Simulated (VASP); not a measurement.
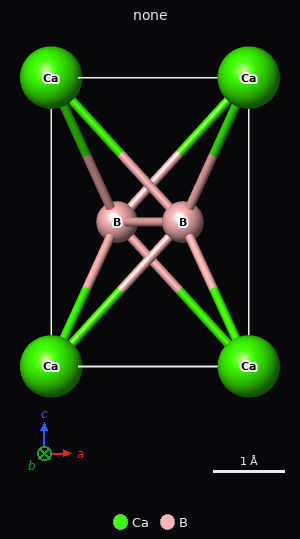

Solid CaB2 (set up in P6/mmm), relaxed (cell and atoms) with several dispersion corrections. The picture shows the result with none. Style: ball-and-stick. Shown: the cell of the calculation, along the b axis.

Computed with VASP 6.6.1: r2SCAN, VASP PAW PBE potentials, recommended. Set-up: plane-wave cutoff 600 eV; k-point mesh 9 × 9 × 7; occupations fermi-dirac; smearing width 0.05 eV; no spin polarisation.

```
dispersion correction  volume (Å³/atom)  a (Å)  c (Å)
                 none            12.250  3.224  4.082
               D3(BJ)                 ?      ?      ?
                rVV10            12.185  3.220  4.072
                   D4            12.123  3.216  4.061
```

Q: Estimate the missing row from the others, and compare with the calculation.

A: With D3(BJ) the volume is the smallest of the series, below D4 (12.123). The calculation gives 12.074 Å³/atom (a = 3.209 Å, c = 4.062 Å). In order of volume: D3(BJ) < D4 < rVV10 < none; the spread is 1.5 %.

Cost: 4 timed runs behind this (inputs of 3 atoms) needed 1.9 to 5.7 min of wall time each, on one MPI rank of AMD EPYC 9R45 (Zen 5). Among them: r2SCAN cell relaxation, 1.9 min; r2SCAN+D4 cell relaxation, 2.6 min; r2SCAN+D3(BJ) cell relaxation, 3.3 min. Each time covers all that its run computed. The hosts were shared with other jobs.
